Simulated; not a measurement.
Cell and atoms:

```
S W F H
1.0
     6.31441    0.00000    0.00000
    -3.15720    5.46844    0.00000
     0.00000    0.00000   21.53927
S W F H
8 4 1 1
Cartesian
  3.1572 1.8228 7.7952
  1.5786 4.5570 7.7952
  0.0000 1.8228 7.7952
  -1.5786 4.5570 7.7952
  3.1580 1.8224 10.9521
  1.5775 4.5566 10.9512
  -0.0002 1.8240 10.9512
  -1.5748 4.5548 10.9397
  1.5783 0.9150 9.3726
  0.0041 3.6432 9.3708
  4.7362 0.9112 9.3737
  3.1540 3.6441 9.3725
  -2.8837 5.3061 13.7441
  -2.2511 4.9484 13.1481
```

Question: Work out the structure from the coordinates.

Answer: The structure is one of HW4S8F. With Z = 1, the cell contains 1 H, 4 W, 8 S, 1 F. About every S there are three W in a trigonal pyramidal arrangement at 2.41 Å. The W atoms are each bonded to six S in a trigonal prismatic arrangement at 2.41 Å. The coordination shell of F holds one H at 0.94 Å. The neighbours of H is one F at 0.94 Å. Some metal-metal contacts may not be counted.

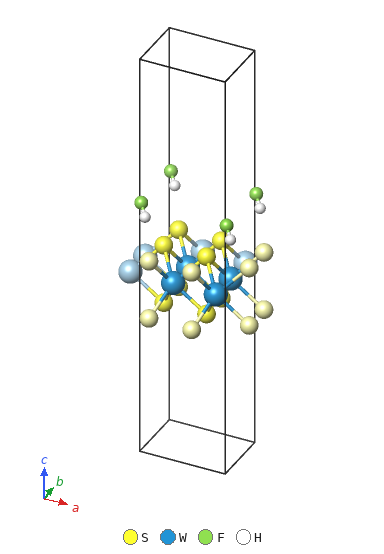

The image is a ball-and-stick drawing of a crystal, viewed slightly off an axis. Lines trace the edges of the simulation cell. Outside the box, the atoms bonded to those within are drawn, in fainter colours. Colours: hydrogen white, tungsten blue, sulfur yellow, fluorine green.

The initial geometry was a structure based on an entry of the Crystallography Open Database, from which, or from its relaxed cell, a slab was cut and an adsorbate added. Earlier steps of the study may have refined or changed the cell and positions. It was run through an electronic-structure code as a DFT input.

The PBE+D3(BJ) single point behind this (14 atoms in its input) took 11 s of wall time on 2 threads of Intel Xeon Platinum 8488C (Sapphire Rapids), with a peak memory of 1.1 GiB. The command was `dft run input.yaml --threads 2 --pin off --max-ram 6144MiB --backend cpu --events-out ev --progress --plain --runs-dir out`. The host was shared with other jobs. The program was a development build.
